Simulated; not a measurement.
**A series of single points on WN2**

System: WN2 (P-6m2, 3 atoms in the cell).
Method: DFT LDA, scalar-relativistic, plane waves, PAW, no spin polarisation.

The 6 runs differ only in the geometry, by a strain of the cell at fixed fractional positions. Against run 4, the strain is εzz = η. The structure derives from a Materials Project entry.

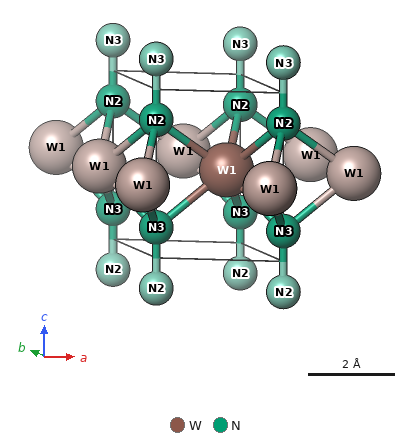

Figure 1. The structure of run 4 (ball-and-stick view of the cell of the calculation, seen slightly off an axis; neighbours outside the cell are drawn fainter; atoms are numbered from 1 in the order of the input).

### Input of run 4
```yaml
crystal:
  lattice:
    - [3.0121, 0.0, 0.0]
    - [-1.50605, 2.6085551188, 0.0]
    - [0.0, 0.0, 3.9705]
  atoms:
    - { symbol: W, position: [0.6666666667, 0.3333333333, 0.5] }
    - { symbol: "N", position: [0.0, 0.0, 0.8195164678] }
    - { symbol: "N", position: [0.0, 0.0, 0.1804835322] }
basis:
  ecutwfc: 520.0
kpoints:
  mp_grid: { grid: [12, 12, 8] }
hamiltonian:
  xc: lda
  pseudopotentials: { kind: paw }
scf:
  occupations: { method: gaussian, width: 0.05 }
output:
  forces: true
  stress: true
  eigenvalues: true
```

Command:
```bash
dft run input.yaml --threads 1 --pin off --max-ram 2048MiB --backend cpu --events-out ev --progress --plain --runs-dir out
```

Run 2 differs from it as follows:
```diff
-    - [0.0, 0.0, 3.9705]
+    - [0.0, 0.0, 3.7642]
```

### Results, with one run withheld

| run | strain parameter η (%) | free energy per atom, from the lowest run given (meV) | pressure (GPa) | gap on the mesh (eV) |
| --- | --- | --- | --- | --- |
| 1 | −7.7925 | 43.10 | −2.88 | 0.42 |
| 2 | −5.1958 | ? | ? | ? |
| 3 | −2.5980 | 0.00 | −26.94 | 0.86 |
| 4 | 0.0000 | 43.59 | −35.93 | 1.04 |
| 5 | 2.5967 | 121.67 | −43.24 | 0.78 |
| 6 | 5.1933 | 228.59 | −49.10 | 0.51 |

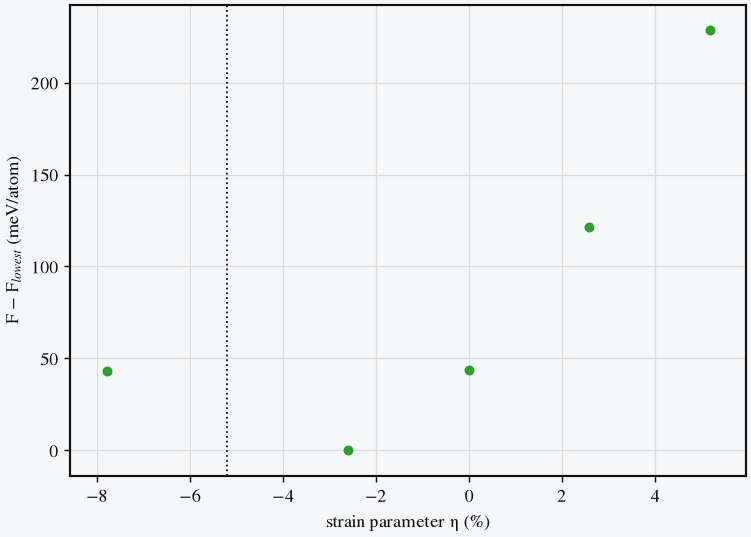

Figure 2. Free energy per atom of the runs given; the dotted line marks run 2.

Estimate the energy of run 2 from the others.

A cubic polynomial in the coordinate, fitted to the 5 runs given, misses them by at most 0.11 meV per atom. With x = η + 0.5201, it reads F = 31.792 + 21.098 x + 2.6783 x² − 0.060024 x³ (meV per atom). At run 2 it gives −2.17 meV per atom, and the run itself gives −2.61. The fit has its minimum at η = −4.0419 %. The gap on the mesh lies between 0.42 eV (run 1) and 1.04 eV (run 4); run 2 has 0.65 eV. These are gaps of this functional on this mesh, which can miss the band edges; they aren't the measured gap.

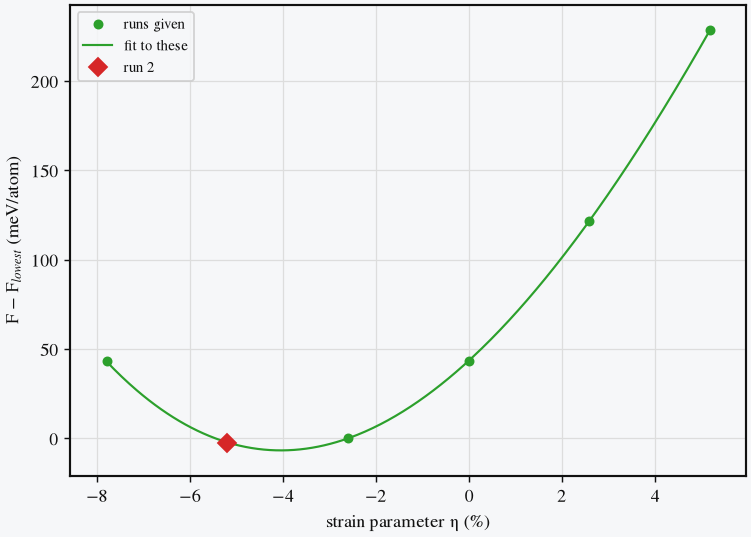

Figure 3. The fit and the withheld run.

### Output, shortened to warnings, some set-up lines, iterations and results (run 2)
```
Basis set: ecut = 520 eV, 793 PW (Γ)
Symmetry: 12 space group operations
k-points: 95 of 1152 (time reversal used)
Initial density: superposition of atomic densities (neutral atoms: chi_scale 0, normalization atom), corrected by the library's trained network
[...]
SCF iter   1: F=—  HF=-10878.934959 eV  |F-HF|=—  |Δ(HF+E_count)|=         —  Δρ=1.73e-2  dr2=8.27e-2  ethr=1.77e-3  ⟨swp⟩=6.1  Hψ=8101  notcnv=0
SCF iter   2: F=—  HF=-10878.921036 eV  |F-HF|=—  |Δ(HF+E_count)|=   1.39e-2  Δρ=7.17e-3  dr2=1.35e-2  ethr=3.44e-4  ⟨swp⟩=2.0  Hψ=2440  notcnv=0
SCF iter   3: F=—  HF=-10878.918348 eV  |F-HF|=—  |Δ(HF+E_count)|=   2.69e-3  Δρ=7.56e-4  dr2=1.10e-4  ethr=5.63e-5  ⟨swp⟩=2.1  Hψ=1812  notcnv=0
SCF iter   4: F=—  HF=-10878.918313 eV  |F-HF|=—  |Δ(HF+E_count)|=   3.49e-5  Δρ=1.72e-4  dr2=1.02e-5  ethr=4.60e-7  ⟨swp⟩=2.0  Hψ=2180  notcnv=0
SCF iter   5: F=—  HF=-10878.918312 eV  |F-HF|=—  |Δ(HF+E_count)|=   6.15e-7  Δρ=6.14e-5  dr2=3.63e-7  ethr=4.27e-8  ⟨swp⟩=2.0  Hψ=2185  notcnv=0
SCF iter   6: F=-10878.918312 eV  HF=-10878.918312 eV  |F-HF|=1.21e-8  |Δ(HF+E_count)|=   2.98e-8  Δρ=6.53e-6  dr2=1.39e-8  ethr=4.17e-10  ⟨swp⟩=6.3  Hψ=7406  notcnv=0
SCF 1 converged in 6 iterations: F = -10878.918312 eV  dr2 = 1.39e-8
SCF converged after 6 iterations
Free energy (F): -10878.918312 eV
Harris-Foulkes:  -10878.918312 eV  (|F-HF|=1.21e-8)
Internal energy: -10878.918312 eV  (E = F + TS)
E sigma→0 (E₀):  -10878.918312 eV
Fermi energy:    17.135445 eV
--- Per-component energies (eV) ---
  E_band       = -107.002635
  E_kinetic    = 712.922992
  E_local      = -1091.780300  (includes V_loc(G=0)·N_el)
  E_nonlocal   = 99.172951
  E_hartree    = 366.342212
  E_xc         = -383.100242
  E_vxc        = -389.764039  (∫ρ·V_xc dr)
  E_paw        = -8545.658576  (= ΣΔE_a)
  E_vpaw       = -170.241917  (= ΣTr[D̂ρ^β])
  E_aug_tail   = -0.000007  (compensation charges beyond the density's cutoff)
  E_ewald      = -2037.260582
  E_core_change = 0.443241  (= ΣΔE_core)
  E_smearing   = -0.000000  (= −TS)
  E_closure    = -0.000000  (closes the sum)
  Σ components = -10878.918312   (vs F -10878.918312, Δ=0.00e0)
--- Forces (eV/Å), atoms counted from 1 ---
  atom   1  W      0.00000000    -0.00000000     0.00000000
  atom   2  N      0.00000000    -0.00000000    -1.50729451
  atom   3  N      0.00000000    -0.00000000     1.50729451
  max |Σ_I F_I| component: 5.92e-16 eV/Å
--- Stress (GPa, compression-positive) ---
      -30.044792       0.000000       0.000000
        0.000000     -30.044792       0.000000
        0.000000       0.000000      12.013907
  P = ⅓ Tr σ = -16.0252 GPa (-160.252 kbar)
```

Notes: Spin–orbit coupling is left out, which matters for W.

Run times: 6 timed runs behind this (LDA single point; inputs of 3 atoms) took 9.2 to 11 s of wall time each (median 9.8 s), on one thread of Arm Neoverse N1. The hosts were shared, so the times are rough. The program was a development build.
